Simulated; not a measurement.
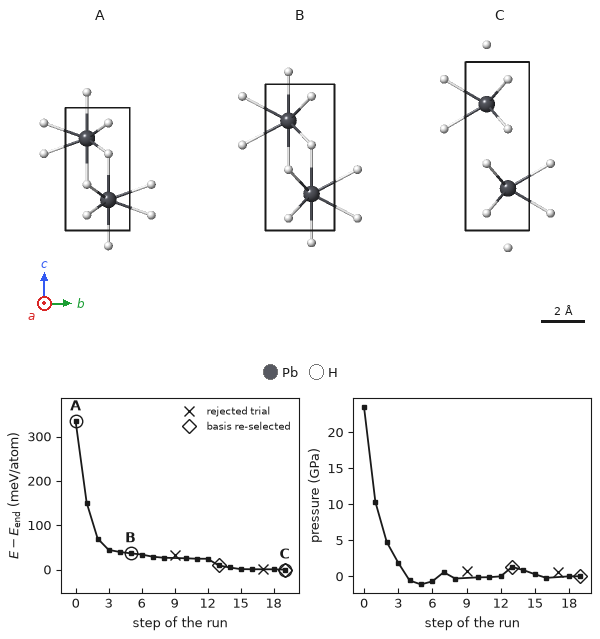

Frames of a relaxation of a crystal of H$_{2}$Pb (set up in P6_3/mmc) (coarse preliminary run), marked on the history of the run. A ball-and-stick model of the cell of the calculation, seen along the a axis.

Case: 4 H put on empty site 2 of 1 host cells, relaxed.

Theory: DFT PBE, scalar-relativistic, plane waves, PAW.

Input file:
```yaml
crystal:
  lattice:
    - [3.5420401581, 0.0, 0.0]
    - [-1.7710200791, 3.0674967582, 0.0]
    - [0.0, 0.0, 5.8485762319]
  atoms:
    - { symbol: Pb, position: [0.3333333333, 0.6666666667, 0.25] }
    - { symbol: Pb, position: [0.6666666667, 0.3333333333, 0.75] }
    - { symbol: H, position: [0.3333333333, 0.6666666667, 0.625] }
    - { symbol: H, position: [0.6666666667, 0.3333333333, 0.375] }
    - { symbol: H, position: [0.6666666667, 0.3333333333, 0.125] }
    - { symbol: H, position: [0.3333333333, 0.6666666667, 0.875] }
basis:
  ecutwfc: 420
kpoints:
  mp_grid: { grid: [6, 6, 4] }
hamiltonian:
  xc: pbe
scf:
  occupations: { method: gaussian, width: 0.1 }
output:
  forces: true
  stress: true
  eigenvalues: true
relax:
  adjacent_minimum: "off"
  f_tol: 0.0325
  max_steps: 70
  cell: { stress_tol: 0.24 }
```

Command:
```bash
dft run input.yaml --threads 2 --pin off --max-ram 5120MiB --backend cpu --events-out ev --progress --plain --runs-dir out
```

Describe the path.

Answer. After 15 accepted moves (19 points after the start) the energy has fallen by 334 meV per atom. Largest force component: 0.92 eV/Å at the start, 0.0044 eV/Å at the end. The pressure goes from 23.56 to 0.02 GPa. The line search rejected the trial steps at points 9, 17 of the run, counted from 0. The SCF was repeated twice at an unchanged geometry on a basis and grid sized afresh for the cell, which shifted the energy by 14.9 meV per atom at most. The largest moves relative to the cell, 0.18 Å, are those of H3, H4, H5 and H6. H3 goes along −c. Pb stays in place. The volume changes by +34.6 %, with a = b 3.542 → 3.509 Å (−0.9 %), c 5.849 → 8.023 Å (+37.2 %). Some distances before and after: Pb1–H3 2.193 → 2.829 Å, Pb1–H4 2.172 → 2.346 Å. The space group stays P6_3/mmc (No. 194). Energy changes below include the shifts from bases selected anew. From step 0 to 5: H atoms move most (0.29 Å), volume +37.0 %, energy −297 meV per atom. From step 5 to 19: H atoms move most (0.15 Å), volume −1.8 %, energy −36.7 meV per atom.

| step | E − E(0), meV/atom | largest force component, eV/Å | pressure, GPa | volume, Å³/atom | note |
| --- | --- | --- | --- | --- | --- |
| 0 | 0.00 | 0.9208 | 23.56 | 10.591 |  |
| 1 | -183.02 | 0.5727 | 10.34 | 12.037 |  |
| 2 | -263.99 | 0.2582 | 4.76 | 13.046 |  |
| 3 | -289.49 | 0.0600 | 1.91 | 13.742 |  |
| 4 | -294.16 | 0.0436 | -0.56 | 14.515 |  |
| 5 | -297.30 | 0.0127 | -1.12 | 14.513 |  |
| 6 | -299.93 | 0.0375 | -0.69 | 14.298 |  |
| 7 | -304.86 | 0.1051 | 0.58 | 13.715 |  |
| 8 | -307.22 | 0.1328 | -0.30 | 13.702 |  |
| 9 | -300.30 | 0.1529 | 0.75 | 13.291 | rejected |
| 10 | -308.42 | 0.0632 | -0.14 | 13.744 |  |
| 11 | -309.46 | 0.0126 | -0.11 | 13.586 |  |
| 12 | -309.51 | 0.0007 | 0.00 | 13.594 |  |
| 13 | -324.40 | 0.0017 | 1.32 | 13.594 | same geometry, new basis |
| 14 | -329.13 | 0.0162 | 0.87 | 13.699 |  |
| 15 | -332.88 | 0.0063 | 0.30 | 14.001 |  |
| 16 | -333.18 | 0.0080 | -0.20 | 14.327 |  |
| 17 | -332.89 | 0.0221 | 0.61 | 14.164 | rejected |
| 18 | -333.32 | 0.0033 | 0.01 | 14.257 |  |
| 19 | -334.02 | 0.0044 | 0.02 | 14.257 | same geometry, new basis |

The PBE cell relaxation behind this (6 atoms in its input) took 14 s on 2 threads of Intel Xeon Platinum 8581C (Emerald Rapids), with a peak memory of 0.44 GiB. The machine was shared, so the time is rough. The program was a development build.
